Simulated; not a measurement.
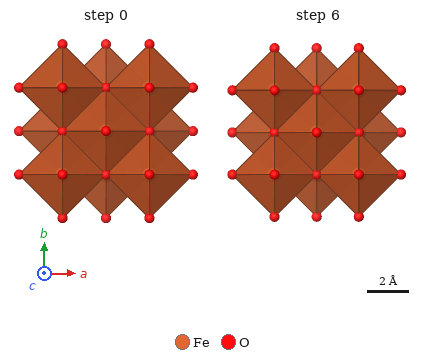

The structure of solid FeO (set up in Fm-3m) before (left) and after (right) a relaxation, at one scale.

The picture is a polyhedral view of the conventional cell (4 times the calculation's cell), seen along the c axis. Lengths and directions refer to the drawn axes.

The run lets cell and atoms move.

All numbers below come from Kohn-Sham DFT of a periodic cell, LDA, built-in PAW.

Input file:
```yaml
crystal:
  lattice:
    - [0.0, 2.1554, 2.1554]
    - [2.1554, 0.0, 2.1554]
    - [2.1554, 2.1554, 0.0]
  atoms:
    - { symbol: Fe, position: [0.0, 0.0, 0.0], spin: 3.0 }
    - { symbol: O, position: [0.5, 0.5, 0.5] }
hamiltonian:
  xc: lda
  pseudopotentials: { kind: paw }
magnetization:
  spin_polarized: true
kpoints:
  mp_grid: { grid: [8, 8, 8] }
scf:
  occupations: { method: fermi_dirac, width: 0.05 }
output:
  forces: true
  stress: true
  eigenvalues: true
relax:
  f_tol: 0.01
  max_steps: 40
  cell: { stress_tol: 0.05 }
```

Command:
```bash
dft run input.yaml --threads 2 --pin off --max-ram 5632MiB --backend cpu --events-out ev --progress --plain --runs-dir out
```

> Describe what moved and what it gained.

The atoms keep their places relative to the cell (all moves are under 0.005 Å). The volume changes by −8.8 %, with a = b = c 4.311 → 4.181 Å (−3.0 %). Among the contacts that change: Fe–O 2.155 → 2.090 Å. The space group stays Fm-3m (No. 225). After 4 accepted moves (6 points after the start) the energy has fallen by 88.4 meV per cell of the calculation. All forces vanish by symmetry, so only the cell relaxes. Pressure: −15.58 GPa at the start and 0.01 GPa at the end. The SCF was repeated twice at an unchanged geometry on a basis and grid sized afresh for the cell, which shifted the energy by 6.0 meV per cell of the calculation at most.

Limits of the set-up: only the magnetic order of this start and cell was tried (total moment 3.8 μB per cell).

Timing: the LDA cell relaxation behind this (2 atoms in its input) needed 5.4 s of wall time on 2 threads of Arm Neoverse V2, with a peak memory of 0.29 GiB. The host was shared, so the time is rough. The program was a development build.
